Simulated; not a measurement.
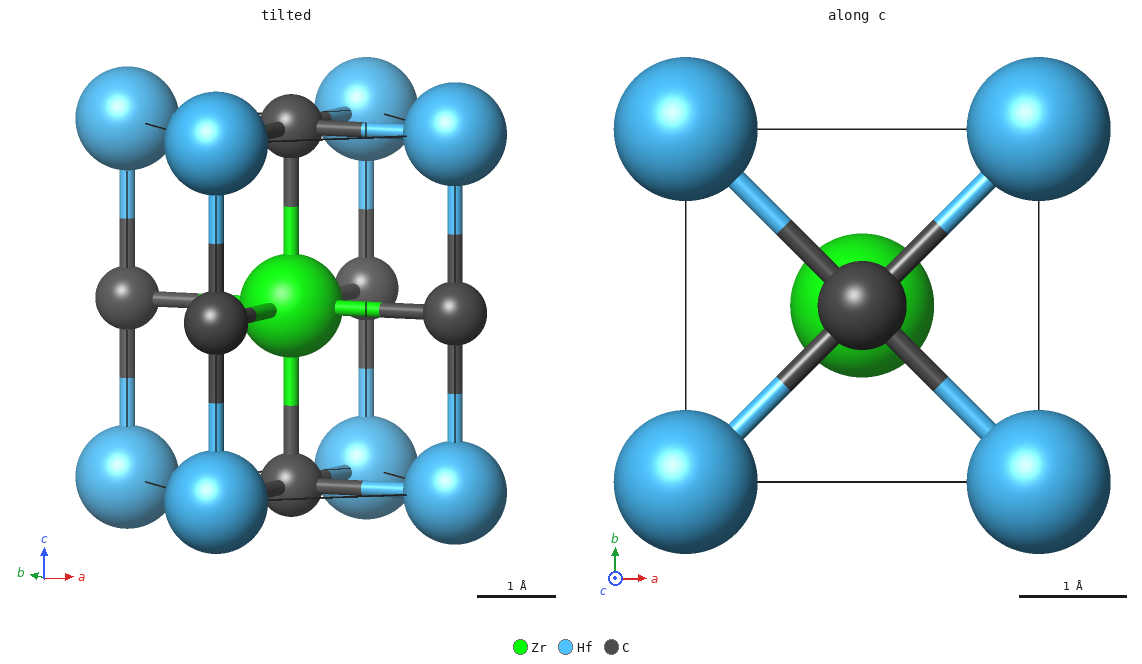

Ball-and-stick model, viewed slightly off an axis and along the c axis. The box is the conventional unit cell; atoms on or close to its faces, edges and corners are drawn wherever they repeat.

Size of the cell: a = 3.31 Å, b = 3.31 Å, c = 4.68 Å, α = 90.00°, β = 90.00°, γ = 90.00°.

Find the formula by counting the atoms in the cell.

Answer. HfZrC₂. The cell holds 1 Hf, 1 Zr, 2 C, counting shared atoms by their share.

Which space group does it belong to?

Answer. P4/mmm (No. 123), with Zr on 1d, Hf on 1a, C on 1b and C on 1c.

What lies around Zr?

Answer. Six C in an octahedral arrangement at about 2.3 Å. Some metal-metal contacts may not be counted.

The structure comes from a structure listed in the Materials Project. Earlier steps of the study, as a rule a relaxation of our own, may have changed the cell and positions, so they can lie some per cent off the listed ones. The program was used for an electronic-structure calculation on it.

The PBE single point behind this (8 atoms in its input) took 9.1 s of wall time on one thread of Arm Neoverse V1, with a peak memory of 0.45 GiB. The host was shared with other jobs. The program was a development build.
